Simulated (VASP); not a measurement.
GaP (space group P6_3mc, No. 186): a cell listed in the Materials Project, as set up for an electronic-structure calculation.

```
Ga P
1.0
     3.84172    0.00000    0.00000
    -1.92086    3.32703    0.00000
     0.00000    0.00000    6.33293
Ga P
2 2
Direct
  0.33333 0.66667 0.00005
  0.66667 0.33333 0.50005
  0.33333 0.66667 0.37395
  0.66667 0.33333 0.87395
```

Bonds are taken as Ga–P below 2.7 Å. The graph is simplified in the usual way: terminal and isolated atoms are pruned, two-connected atoms become edges.

What net does this leave?

The result is a uninodal 4-connected, three-periodic net: Ga and P are 4-connected nodes. It is the lon net, known from lonsdaleite, wurtzite and tridymite. It is a single net, without interpenetration.

```csv
node,links,point symbol,coordination sequence
Ga and P,4,6^6,4 12 25 44 67 96
```

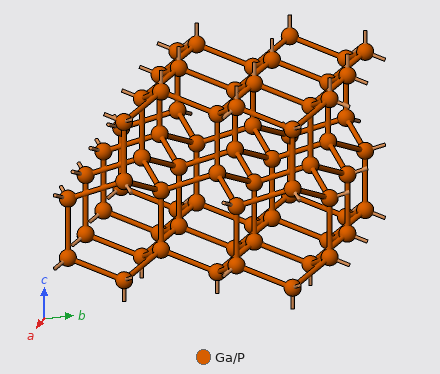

Nodes are coloured by topological kind. Edges to nodes outside the piece are drawn as stubs.

The PBEsol single point behind this (4 atoms in its input) needed 34 s of wall time on one MPI rank of Intel Xeon 6975P-C (Granite Rapids). Command: `mpirun -np 1 vasp_std > vasp.out`. The host was shared with other jobs.
